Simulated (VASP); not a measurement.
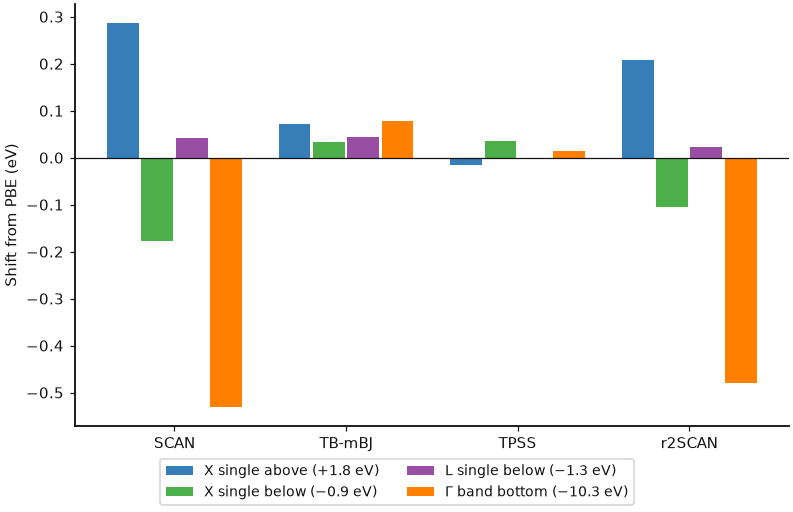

Levels near the Fermi level of fcc Zn, space group Fm-3m, 1 atom in the primitive cell (cubic a = 3.930 Å), a metal, by five methods on one cell, as shifts from PBE. Each level is counted from the Fermi level of its run and named by k point, degeneracy (spin aside) and side; the legend gives its PBE energy; the band bottom is the lowest valence level above the core-like shells.

Which method departs most from PBE, and how?

SCAN: it moves X single above by +0.29 eV, X single below by −0.18 eV, L single below by +0.04 eV and Γ band bottom by −0.53 eV.

How does the occupied bandwidth compare?

The Fermi level lies 10.31 eV (PBE), 10.84 eV (SCAN), 10.23 eV (TB-mBJ), 10.29 eV (TPSS) and 10.79 eV (r2SCAN) above the band bottom.

| method | X single above (eV) | X single below (eV) | L single below (eV) | Γ band bottom (eV) |
| --- | --- | --- | --- | --- |
| PBE | 1.77 | −0.95 | −1.33 | −10.31 |
| SCAN | 2.06 | −1.12 | −1.29 | −10.84 |
| TB-mBJ | 1.85 | −0.91 | −1.29 | −10.23 |
| TPSS | 1.76 | −0.91 | −1.34 | −10.29 |
| r2SCAN | 1.98 | −1.05 | −1.31 | −10.79 |

Settings. PBE: VASP PAW PBE potentials, release 64 (Zn), 12×12×12 k mesh, 520 eV cutoff, Fermi-Dirac smearing of 0.05 eV (VASP). SCAN: VASP PAW PBE potentials, release 64 (Zn), 12×12×12 k mesh, 520 eV cutoff, Fermi-Dirac smearing of 0.05 eV (VASP 6.6.1). TB-mBJ: VASP PAW PBE potentials, release 64 (Zn), 12×12×12 k mesh, 520 eV cutoff, Fermi-Dirac smearing of 0.05 eV (VASP). TPSS: VASP PAW PBE potentials, release 64 (Zn), 12×12×12 k mesh, 520 eV cutoff, Fermi-Dirac smearing of 0.05 eV (VASP 6.6.1). r2SCAN: VASP PAW PBE potentials, release 64 (Zn), 12×12×12 k mesh, 520 eV cutoff, Fermi-Dirac smearing of 0.05 eV (VASP 6.6.1). No run carries moments or holds spin-orbit coupling.

This isn't the form of Zn at room conditions, which is hcp. SCAN, TB-mBJ, TPSS and r2SCAN: the PAW data sets were made with another functional. TB-mBJ: this is a model potential built to give gaps, with no total energy. The Fermi levels are those of this mesh and smearing.

Wall time of the runs: PBE band structure, 17 s; TB-mBJ band structure, 36 s; r2SCAN band structure, 61 s; SCAN band structure, 74 s; TPSS band structure, 84 s. They ran on one MPI rank of Intel Xeon Platinum 8259CL (Skylake/Cascade Lake). Launch command: `mpirun -np 1 vasp_std > vasp.out`. The times give a sense of scale, and aren't a controlled comparison. The hosts were shared with other jobs, which can slow a run.
